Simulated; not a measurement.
Cell and atoms:

```
Ga N
1.0
     3.01812    0.00000    0.00000
    -1.50906    2.61377    0.00000
     0.00000    0.00000   17.78569
Ga N
6 6
Direct
  0.00000 0.00000 0.31175
  0.66667 0.33333 0.17319
  0.33333 0.66667 0.45030
  0.00000 0.00000 0.72741
  0.66667 0.33333 0.58886
  0.33333 0.66667 0.03464
  0.33333 0.66667 0.24247
  0.00000 0.00000 0.10392
  0.66667 0.33333 0.38102
  0.33333 0.66667 0.65813
  0.00000 0.00000 0.51958
  0.66667 0.33333 0.79669
```

What would you see if this were drawn?

Formula: GaN. The structure has P3m1 (No. 156) symmetry and a primitive hexagonal lattice. One cell contains 6 Ga, 6 N, 12 atoms in all. With all contacts inside bonding distance counted, the coordination numbers are Ga 3 to 6 (mean 5.5) and N 3 to 6 (mean 5.5). The contacts within bonding distance build GaN layers parallel to (001).

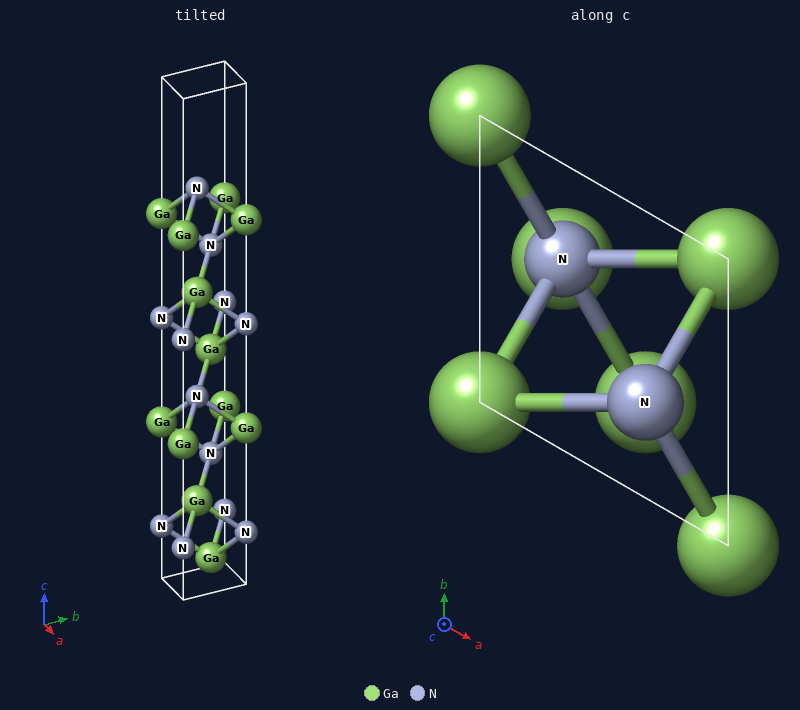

The image is a ball-and-stick drawing of a crystal, viewed slightly off an axis and along the c axis. Thin lines show the conventional unit cell, with boundary atoms drawn in all their periodic places.

The initial geometry was a structure listed in the Materials Project. The crystal was then opened or pressed together across a cut. It was the input of a calculation with the program.

At this level of theory the cell isn't at rest (force components up to 1.1 eV/Å), so its distances can differ from those at equilibrium, the more so the softer the solid.

Run time: the PBE single point behind this (12 atoms in its input) needed 43 s on 2 threads of Arm Neoverse V1, with a peak memory of 0.65 GiB. Command: `dft run input.yaml --threads 2 --pin off --max-ram 5120MiB --backend cpu --events-out ev --progress --plain --runs-dir out`. The host was shared with other jobs. The program was a development build.
